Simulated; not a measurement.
# Si: what the fields show

Input file:

```
crystal:
  lattice:
    - [0.0, 2.7218511865, 2.7218511865]
    - [2.7218511865, 0.0, 2.7218511865]
    - [2.7218511865, 2.7218511865, 0.0]
  atoms:
    - { symbol: Si, position: [0.5, 0.5, 0.5] }
    - { symbol: Si, position: [0.75, 0.75, 0.75] }
hamiltonian:
  xc: { exchange: pbe, correlation: pbe, exx: { coeff: 0.15, omega: 0.2 } }
  pseudopotentials: { kind: paw }
kpoints:
  mp_grid: { grid: [4, 4, 4] }
scf:
  occupations: { method: fermi_dirac, width: 0.05 }
output:
  forces: true
  stress: true
  eigenvalues: true
  write_density: true
  write_potential: true
  elf: true
  volumetric_format: npy
```

Launched as:

```sh
dft run input.yaml --threads 2 --pin off --max-ram 5632MiB --backend cpu --events-out ev --progress --plain --runs-dir out
```

Below, planes, directions and counts refer to the conventional cell (a = 5.44 Å, b = 5.44 Å, c = 5.44 Å, α = 90.00°, β = 90.00°, γ = 90.00°).

Space group Fd-3m; a cell that goes back to a database of computed crystals (as listed there, or changed since), not necessarily the ambient phase.

Computed with an electronic-structure code, Kohn-Sham DFT of a periodic cell, HSE06 form with a typed share of exact exchange, built-in PAW.

In a PAW calculation such maps are meaningful between the atoms, not at the nuclei.

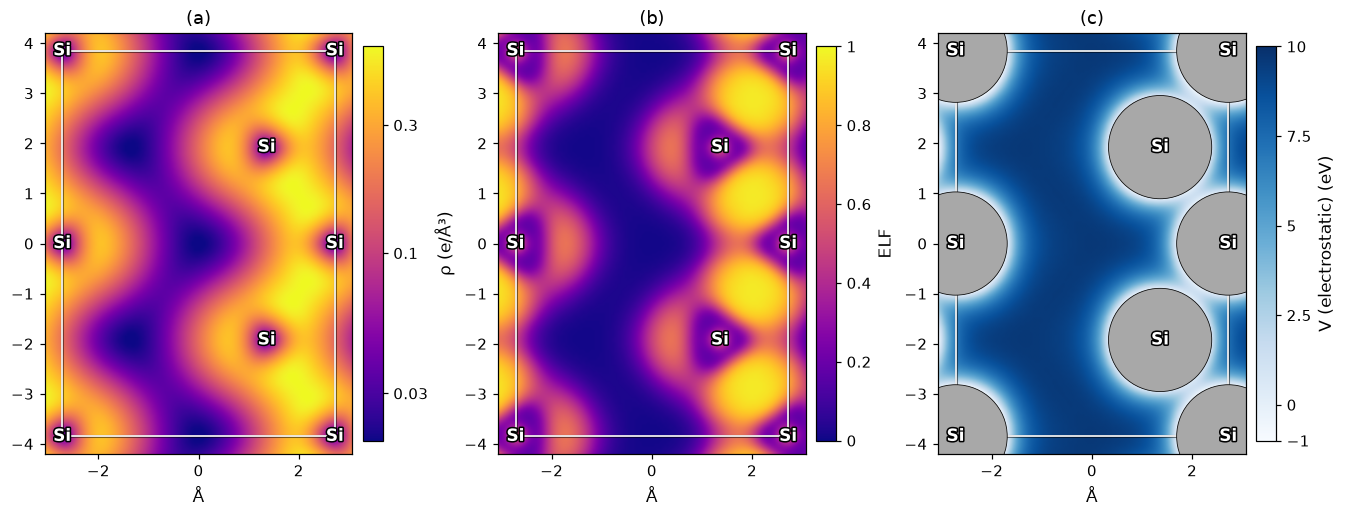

Figure 1. (a) valence electron density; (b) electron localisation function; (c) electrostatic potential (local pseudopotential plus Hartree) felt by an electron on the (110) plane of the conventional cell. Grey discs cover the atomic cores in the potential map.

**What do the fields say about this system?**

The plane passes through Si nuclei. Si–Si (2.36 Å): ρ is about 0.58 e/Å³ halfway; the ELF peaks at about 0.95 between the atoms: a covalent bond. Between the atoms the lowest density in this plane is 0.02 e/Å³. Outside the cores the potential energy rises away from the atoms and is highest about 2.3 Å from the nearest atoms; its zero is arbitrary.

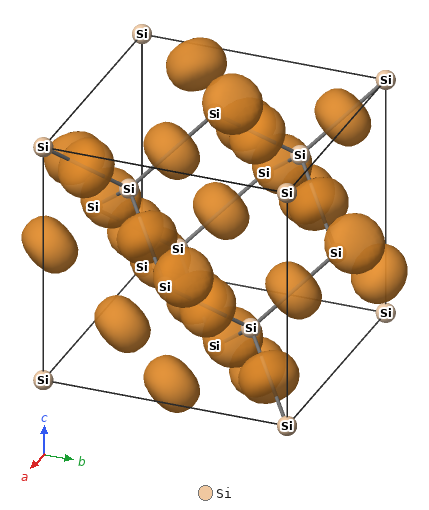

Figure 2. Isosurface of the ELF at 0.85 (orange), seen at an oblique angle. Core shells and regions of very low density are left out. Sticks mark near contacts.

**Describe the localisation domains.**

The surface consists of 16 regions between bonded Si–Si atoms (shared pairs), counted in one cell of 8 atoms. Regions shared between cells count once.

**Does the calculation make it a metal, or give it a gap?**

It is gapped, with a Kohn–Sham gap of 1.1 eV on the k-point mesh, an upper bound to the gap of this method.

Time and hardware: a run of the calculation behind this (2 atoms in its input) took 2.3 s on 2 threads of Intel Xeon 6975P-C (Granite Rapids), with a peak memory of 0.44 GiB. The host was shared, and the program was a development build.
